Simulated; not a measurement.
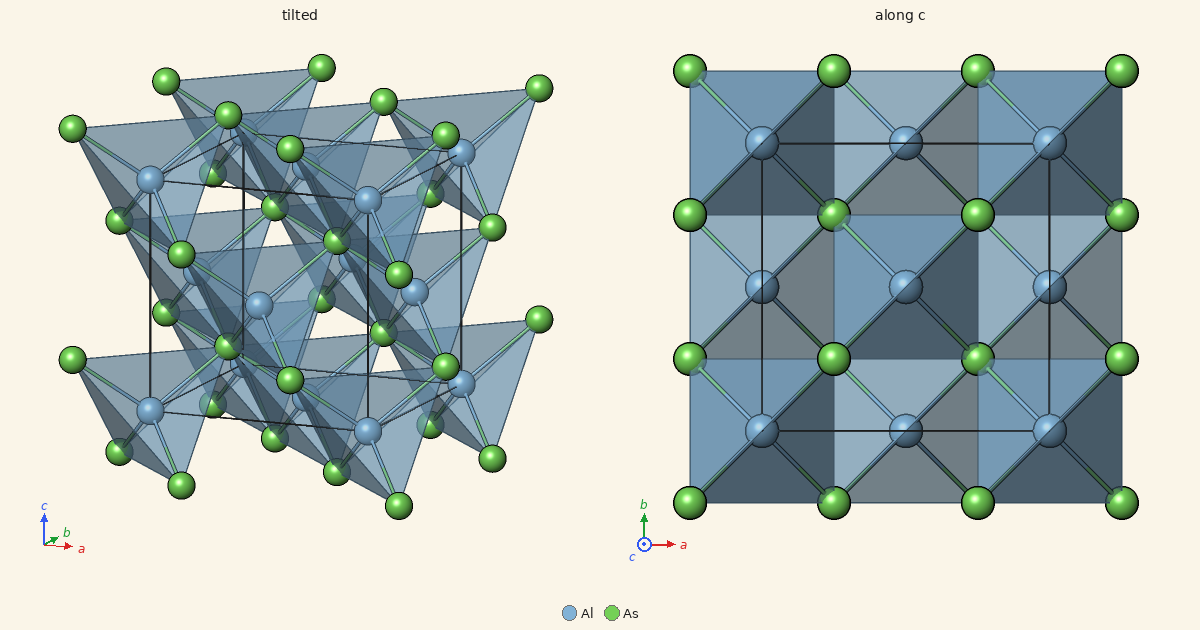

Shown here is a polyhedral view of the crystal, taken slightly off an axis and along the c axis. Lines trace the edges of the conventional unit cell. Some atoms of the next cells are drawn as well. Cell: a = 5.758 Å, b = 5.758 Å, c = 5.758 Å, α = 90.00°, β = 90.00°, γ = 90.00°.

Characterise what is shown.

- Formula: AlAs.
- The symmetry is that of F-43m (No. 216), on a face-centred cubic lattice.
- Its structure type: zinc blende (sphalerite type).
- One cell contains 4 Al, 4 As, 8 atoms in all.
- The polyhedra are AlAs4 tetrahedra; they share corners.
- The Al atoms are each bonded to four As in a tetrahedral arrangement at about 2.5 Å. Each As atom has four Al in a tetrahedral arrangement at about 2.5 Å around it.
- The bonds build a three-dimensional framework.

It derives from a structure as deposited in the Crystallography Open Database. It was relaxed with the program, DFT PBE, scalar-relativistic, plane waves, PAW under a constraint or pressure on the cell, so some stress remains.

The PBE cell relaxation behind this (2 atoms in its input) took 13 s on one thread of AMD EPYC 7R43 (Zen 3), with a peak memory of 0.38 GiB. Command: `dft run input.yaml --threads 1 --pin off --max-ram 3072MiB --backend cpu --events-out ev --progress --plain --runs-dir out`. The host was shared with other jobs. The program was a development build.
